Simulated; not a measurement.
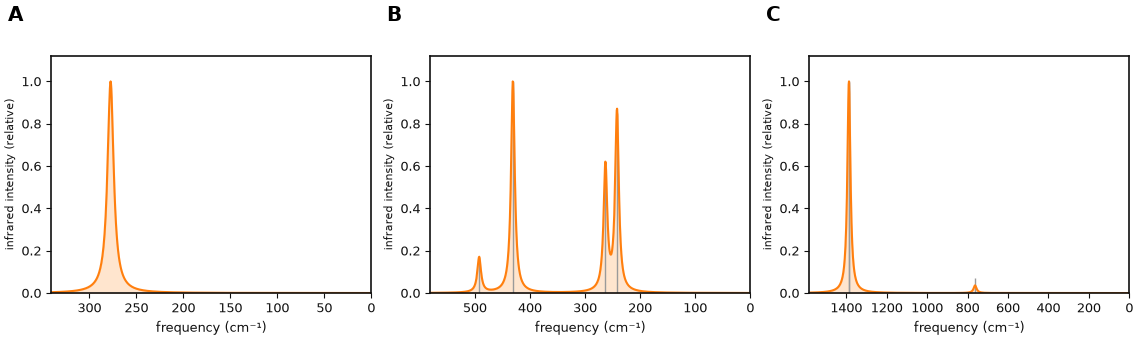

Each panel shows the infrared spectrum of the zone-centre phonons for one of these solids: BN, Fmm2 (No. 42), 8.8 Å³/atom; CaF₂, Fm-3m (No. 225), 12.6 Å³/atom; YOF, R-3m (No. 166), 12.5 Å³/atom.

How it was computed, with an electronic-structure code: infrared-active and silent optical phonons at the zone centre of an insulator with atoms at rest in the given cell, intensity summed over the level, zero macroscopic field, imaginary frequencies are negative; PAW. Level: LDA, no spin polarisation.

### Which panel belongs to which solid?

A is CaF₂ (strongest line at 277.5, highest clear line at 277.5 cm⁻¹); B is YOF (strongest line at 431.0, highest clear line at 492.2 cm⁻¹); C is BN (strongest line at 1387.5, highest clear line at 1387.5 cm⁻¹).

Time and hardware: 3 timed runs behind this (LDA phonon) needed 22 to 51 s of wall time each, on 1 to 2 threads of AMD EPYC 9R45 (Zen 5) or Intel Xeon Platinum 8375C (Ice Lake). The hosts were shared, so the times are rough. The program was a development build.
